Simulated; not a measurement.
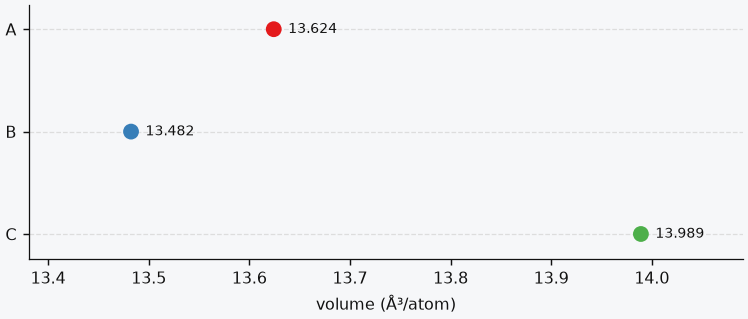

The figure shows the volume by functional for Ti₂AlC, space group P6_3/mmc (No. 194). The labels are replaced by letters. In alphabetical order the cases are: PBE; PBE+D3(BJ); PBEsol.

Cell as given: a = 3.057 Å, b = 3.057 Å, c = 13.686 Å, α = 90.00°, β = 90.00°, γ = 120.00°; 8 atoms.

Method: volume and cell lengths of one structure relaxed by several density functionals; plane waves with PAW datasets, Γ-centred k mesh. All runs: no spin polarisation.

- occupations: Gaussian
- smearing width: 0.1 eV

The space group named is that of the starting cell.

**Which letter stands for which functional?**

A: PBEsol (13.6 Å³/atom); B: PBE+D3(BJ) (13.5 Å³/atom); C: PBE (14.0 Å³/atom).

Run times: 3 of the runs behind this (inputs of 8 atoms) took 46 to 69 s of wall time each, on 2 threads of Arm Neoverse V1. The hosts were shared with other jobs. The program was a development build.
